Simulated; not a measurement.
Scan of the density cutoff.
Al3Cu (P4/mmm, 4 atoms in the cell); DFT PBE, scalar-relativistic, plane waves, PAW; cutoff 420 eV, 16×16×6 k-mesh, Gaussian smearing of 0.1 eV.
ΔE is the free energy less its value at the largest setting, 3780 eV.
Dashed lines or grey bands mark the tolerance: 1 meV/atom and 0.1 GPa.
Values: 840 eV, 1260 eV, 1680 eV and 3780 eV.

### How do the results converge (to 1 meV/atom and 0.1 GPa)?

The free energy is within 1 meV/atom of the largest setting's value from 1260 eV on. It is off by −3.7 meV/atom at 840 eV. The pressure is within 0.1 GPa of the largest setting's value from 1260 eV on. It is 4.11 GPa at 840 eV and 3.84 GPa at 3780 eV.

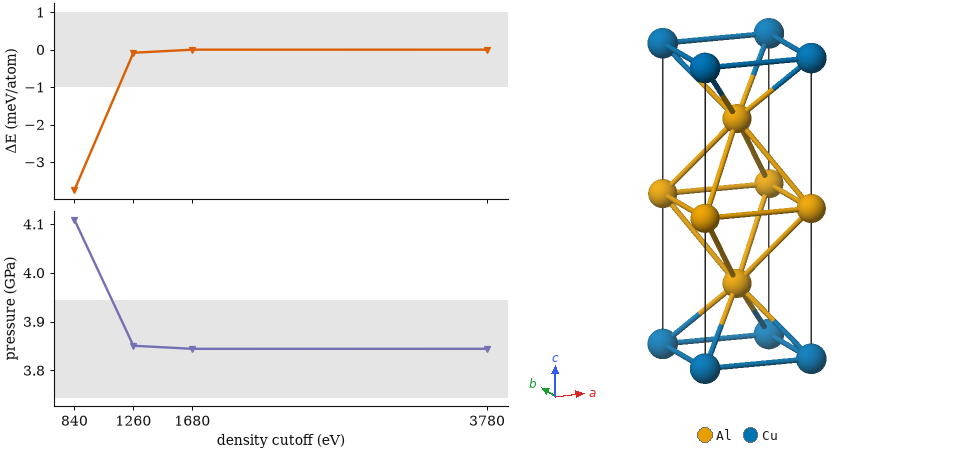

Beside the plot: the structure in its conventional cell.

Run times: 4 timed runs behind this (PBE single point; inputs of 4 atoms) took 9.9 to 16 s of wall time each, on one thread of Arm Neoverse V2. The hosts were shared, and the program was a development build.
